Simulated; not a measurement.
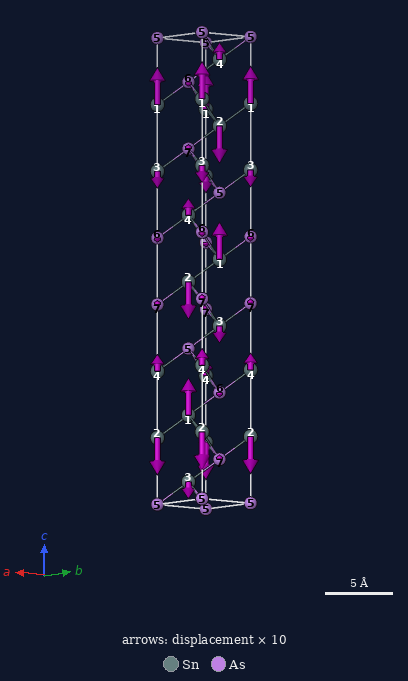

This is a relaxation of crystalline Sn$_{4}$As$_{3}$ (set up in R-3m) (coarse preliminary run). The starting structure is drawn; purple arrows show the displacements (the part carried along by the change of the cell is left out), magnified 10 times.

The picture is a ball-and-stick view of the conventional cell (3 times the calculation's cell), seen from a free direction. Lengths and directions refer to the drawn axes.

The calculation used DFT PBE, scalar-relativistic, plane waves, PAW.

The input:
```yaml
crystal:
  lattice:
    - [2.0416873, 1.17876871, 12.00062275]
    - [-2.0416873, 1.17876871, 12.00062275]
    - [0.0, -2.35753742, 12.00062275]
  atoms:
    - { symbol: Sn, position: [0.85710001, 0.85710001, 0.85710001] }
    - { symbol: Sn, position: [0.14289999, 0.14289999, 0.14289999] }
    - { symbol: Sn, position: [0.71429998, 0.71429998, 0.71429998] }
    - { symbol: Sn, position: [0.28570002, 0.28570002, 0.28570002] }
    - { symbol: As, position: [0.0, 0.0, 0.0] }
    - { symbol: As, position: [0.57139999, 0.57139999, 0.57139999] }
    - { symbol: As, position: [0.42860001, 0.42860001, 0.42860001] }
basis:
  ecutwfc: 420
kpoints:
  mp_grid: { grid: [6, 6, 6] }
hamiltonian:
  xc: pbe
scf:
  occupations: { method: gaussian, width: 0.1 }
  lower_state_search: "off"
output:
  forces: true
  stress: true
  eigenvalues: true
relax:
  adjacent_minimum: "off"
  f_tol: 0.04
  max_steps: 70
  cell: { stress_tol: 0.4 }
```

Run as
```bash
dft run input.yaml --threads 1 --pin off --max-ram 2560MiB --backend cpu --events-out ev --progress --plain --runs-dir out
```

> Which element moves most?

Tin: up to 0.29 Å, against 0.04 Å for arsenic.

> What happened in the run?

The largest moves relative to the cell, 0.29 Å, are those of Sn1 and Sn2. Sn2 goes along −c. By element the largest moves are Sn 0.29 Å, As 0.04 Å. The drawn cell changes as follows: a = b 4.083 → 4.157 Å (+1.8 %), c 36.002 → 36.629 Å (+1.7 %); the volume changes by +5.4 %. Among the contacts that change: Sn1–Sn2 2.913 → 3.344 Å, Sn3–As7 2.915 → 3.072 Å, Sn1–As6 2.915 → 2.785 Å, Sn3–As5 2.915 → 2.889 Å. Bond angles that change, for instance: Sn1–As6–Sn4 180.0° → 171.9°, As7–Sn2–As7 88.9° → 96.5°, Sn1–As6–Sn1 88.9° → 96.5°. The space group stays R-3m (No. 166). After 5 accepted moves (6 points after the start) the energy has fallen by 0.508 eV per cell of the calculation. Largest force component: 1.6 eV/Å at the start, 0.016 eV/Å at the end. The pressure goes from 1.38 to 0.00 GPa. The SCF was repeated once at an unchanged geometry on a basis and grid sized afresh for the cell, which shifted the energy by 2.0 meV per cell of the calculation at most.

The PBE cell relaxation behind this (7 atoms in its input) took 2.3 min of wall time on one thread of Intel Xeon Platinum 8259CL (Skylake/Cascade Lake), with a peak memory of 0.66 GiB. The host was shared, so the time is rough. The program was a development build.
